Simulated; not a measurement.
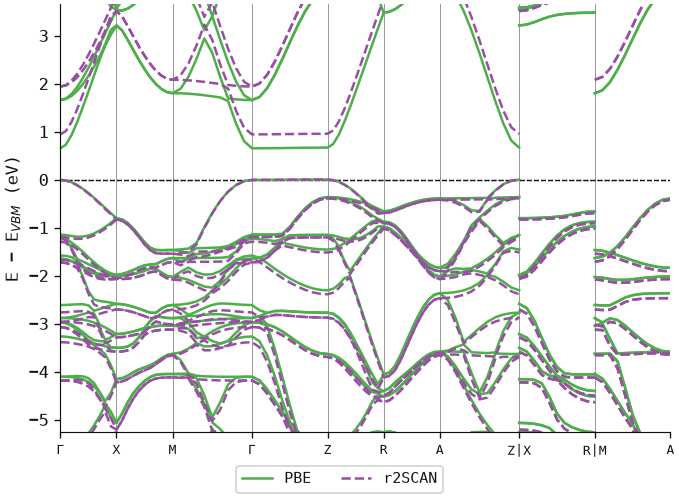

Band structures of WO₃, space group P4/nmm (No. 129), 8 atoms in the cell (a = 5.303 Å, c = 3.935 Å (tetragonal axes)), by two methods on the same cell. Each is counted from its own valence-band top.

What changes from one method to the other?

PBE gives a gap of 0.65 eV along the path and r2SCAN gives a gap of 0.94 eV along the path. Over the top 3 filled bands the two differ by 0.04 eV on average.

Settings. PBE: built-in PAW, no spin polarisation, no spin-orbit coupling, 5×5×7 k mesh, 420 eV cutoff, Fermi-Dirac smearing of 0.05 eV. r2SCAN: built-in PAW, no spin polarisation, no spin-orbit coupling, 4×4×5 k mesh, 500 eV cutoff, Fermi-Dirac smearing of 0.05 eV.

Bands are joined in order of energy. The cell is at 8 GPa in PBE and 2 GPa in r2SCAN. The cell was measured hot, at 1200 K. Spin-orbit coupling is left out, which matters for W. LDA, GGA and most meta-GGA functionals understate gaps. The usual form of WO3 is monoclinic. PBE: forces of over 1 eV/Å show positions far from the minimum, so gaps and moduli don't describe the material at rest. r2SCAN: the PAW data sets were made with another functional.

Wall time of the runs with 8 atoms in the input: PBE band structure, 5.6 s; r2SCAN band structure, 12 s. They ran on 4 threads of Arm Neoverse V2. Launch command: `dft run input.yaml --threads 4 --pin off --max-ram 11264MiB --backend cpu --events-out ev --progress --plain --runs-dir out`. This isn't a like-for-like benchmark. The hosts were shared, and the program was a development build.
